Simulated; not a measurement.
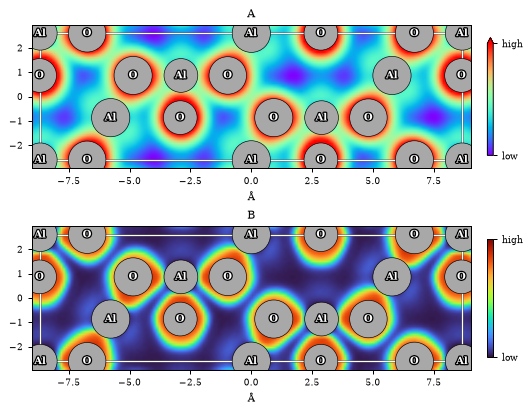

Al$_{2}$O$_{3}$: 2 fields on the (110) plane of the conventional cell, with unlabelled colour scales. Grey discs cover the atomic cores.

Space group R3m; a cell that goes back to a database of computed crystals (as listed there, or changed since), not necessarily the ambient phase.

All numbers below come from an electronic-structure code, Kohn-Sham DFT of a periodic cell, r2SCAN, built-in PAW.

The calculation's input:

```
crystal:
  lattice:
    - [1.500843248, 0.8665122532, 5.76671378]
    - [-1.500843248, 0.8665122532, 5.76671378]
    - [0.0, -1.7330245065, 5.76671378]
  atoms:
    - { symbol: Al, position: [0.30673961, 0.30673961, 0.30673961] }
    - { symbol: Al, position: [0.80706128, 0.80706128, 0.80706128] }
    - { symbol: O, position: [0.19349481, 0.19349481, 0.19349481] }
    - { symbol: O, position: [0.41787587, 0.41787587, 0.41787587] }
    - { symbol: O, position: [0.97182741, 0.97182741, 0.97182741] }
hamiltonian:
  xc: r2scan
  pseudopotentials: { kind: paw }
kpoints:
  mp_grid: { grid: [10, 10, 10] }
scf:
  occupations: { method: fermi_dirac, width: 0.05 }
output:
  forces: true
  stress: true
  eigenvalues: true
  write_density: true
  write_potential: true
  elf: true
  volumetric_format: npy
relax:
  f_tol: 0.01
  max_steps: 40
  cell: { stress_tol: 0.05 }
```

Launched as:

```sh
dft run input.yaml --threads 2 --pin off --max-ram 5632MiB --backend cpu --events-out ev --progress --plain --runs-dir out
```

Below, planes, directions and counts refer to the conventional cell (a = 3.00 Å, b = 3.00 Å, c = 17.34 Å, α = 90.00°, β = 90.00°, γ = 120.00°).

The fields are those of the relaxed geometry.

> The panels show electron localisation function and valence pseudo-density in some order. Assign them.

Panel A: valence pseudo-density. Panel B: electron localisation function. From the grid: Al–O (1.73 Å): ρ at the midpoint is about 0.81 e/Å³; the ELF peaks at about 0.85 in the valence shell of O, 0.7 Å from its nucleus, and is about 0.85 at the midpoint. Al–O (1.93 Å): ρ is about 0.57 e/Å³ halfway; the ELF peaks at about 0.90 in the valence shell of O, 0.7 Å from its nucleus, and is about 0.80 at the midpoint.
